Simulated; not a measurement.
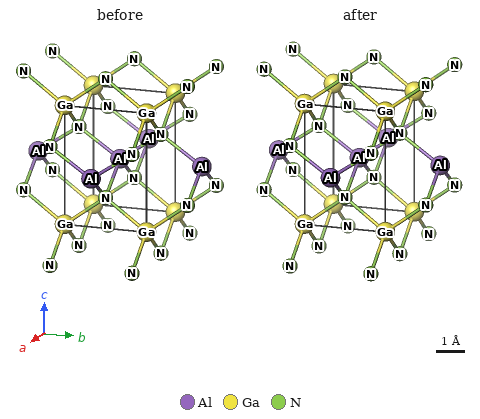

The structure of crystalline AlGaN$_{2}$ (set up in Pmm2) before (left) and after (right) a relaxation, at one scale.

The picture is a ball-and-stick view of the cell of the calculation, seen slightly off an axis.

Case: uniaxial strain along a of -4.0 %; b, c and atoms relaxed.

Method: DFT LDA, scalar-relativistic, plane waves, PAW.

Input
```yaml
crystal:
  lattice:
    - [2.9906750082, 0.0, 0.0]
    - [0.0, 3.1464393316, 0.0]
    - [0.0, 0.0, 4.4281735028]
  atoms:
    - { symbol: Al, position: [0.5, 0.5, 0.5012485388] }
    - { symbol: Ga, position: [0.0, 0.0, 0.0015197426] }
    - { symbol: "N", position: [0.5, 0.0, 0.7389745811] }
    - { symbol: "N", position: [0.0, 0.5, 0.2582571374] }
basis:
  ecutwfc: 420
kpoints:
  mp_grid: { grid: [8, 8, 6] }
hamiltonian:
  xc: lda
scf:
  occupations: { method: gaussian, width: 0.02 }
output:
  forces: true
  stress: true
  eigenvalues: true
relax:
  adjacent_minimum: "off"
  f_tol: 0.008
  max_steps: 40
  cell: { stress_tol: 0.015, fix: [a, angles] }
```

Run as
```bash
dft run input.yaml --threads 1 --pin off --max-ram 2560MiB --backend cpu --events-out ev --progress --plain --runs-dir out
```

**Summarise the run.**

The energy falls by 4.4 meV per atom in 5 accepted moves (8 points after the start). The largest force component goes from 0.38 to under 0.0001 eV/Å. Pressure: 4.83 GPa at the start and 4.56 GPa at the end. The line search rejected the trial step at point 4 of the run, counted from 0. The SCF was repeated twice at an unchanged geometry on a basis and grid sized afresh for the cell, which shifted the energy by less than 0.05 meV per atom at most. The largest move relative to the cell is that of N4, 0.008 Å along −c. Largest moves by element: N 0.008 Å, Ga 0.007 Å, Al 0.006 Å. Cell: a unchanged at 2.991 Å, b 3.146 → 3.103 Å (−1.4 %), c 4.428 → 4.487 Å (+1.3 %). Volume −0.1 %. Near-neighbour distances that change, for instance: Ga2–N4 1.941 → 1.924 Å, Ga2–N3 1.894 → 1.911 Å, Al1–N4 1.842 → 1.859 Å, Al1–N3 1.893 → 1.877 Å. The space group stays Pmm2 (No. 25).

Time and hardware: the LDA cell relaxation behind this (4 atoms in its input) took 57 s of wall time on one thread of Intel Xeon 6975P-C (Granite Rapids), with a peak memory of 0.41 GiB. The host was shared, so the time is rough. The program was a development build.
